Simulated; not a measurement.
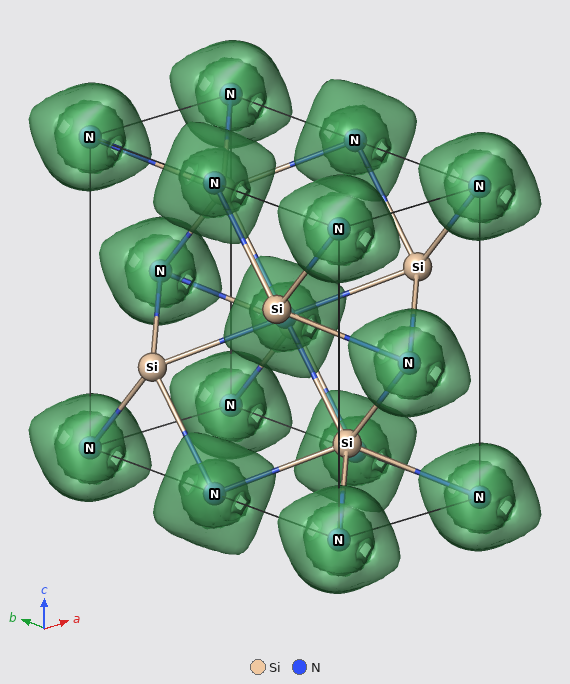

SiN. Isosurface of the ELF at 0.75 (green), seen at an oblique angle. Core shells and regions of very low density are left out. Sticks mark near contacts.

Space group Cmcm; a cell that goes back to a database of computed crystals (as listed there, or changed since), not necessarily the ambient phase.

These are results of DFT r2SCAN, scalar-relativistic, plane waves, PAW, not measurements.

Core electrons are frozen (PAW), and the valence fields are smoothed inside the atomic spheres.

**Identify the bonds, lone pairs and shells in this picture.**

At this value the surface marks out four regions wrapped around N (the valence shell of each), counted in one cell of 8 atoms. Regions shared between cells count once. Profiles from the grid: Si–N (2.05 Å): the ELF peaks at about 0.85 between the atoms.

**Metal or insulator at this level of theory?**

It is gapless in this calculation (a metal or semimetal).

The r2SCAN cell relaxation behind this (8 atoms in its input) took 3.3 min of wall time on one thread of AMD EPYC (Zen 3), with a peak memory of 0.72 GiB. The host was shared, and the program was a development build.
